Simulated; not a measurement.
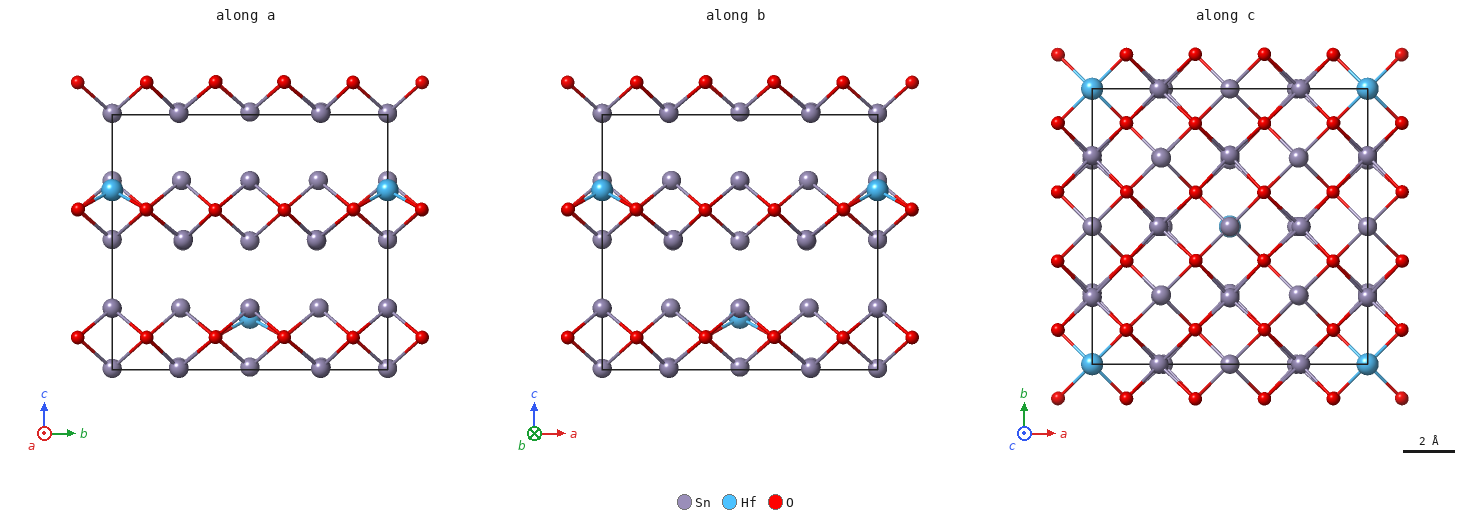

A ball-and-stick rendering, viewed along the a axis, along the b axis and along the c axis. The lines enclose the drawn cell (a repeat of the simulation cell); boundary atoms appear with their images. Some neighbours outside the box are added.

Lattice: a = 10.941 Å, b = 10.941 Å, c = 10.132 Å, α = 90.00°, β = 90.00°, γ = 90.00°.

Contacts drawn as bonds: Hf–O up to 3.13 Å, O–Sn up to 2.67 Å (cut-off distances).

The composition is HfSn₁₅O₁₆.

Q: What does the coordination shell of Sn look like?

A: Each Sn has four O at about 2.2 to 2.3 Å. Some metal-metal contacts may not be counted.

Q: What surrounds each Hf atom?

A: Four O at about 2.1 Å. Some metal-metal contacts may not be counted.

Q: Does the bonding give isolated units, chains, sheets or a framework?

A: The contacts within bonding distance build HfSn15O16 layers parallel to (001).

Its origin is a structure listed in the Materials Project, repeated into a supercell with a point defect put in. The atoms were relaxed in a fixed cell with DFT PBE, scalar-relativistic, plane waves, PAW.

A run of the PBE relaxation behind this (32 atoms in its input) took 6 min of wall time on 4 threads of Intel Xeon Platinum 8259CL (Skylake/Cascade Lake), with a peak memory of 3.3 GiB. The host was shared with other jobs. The program was a development build.
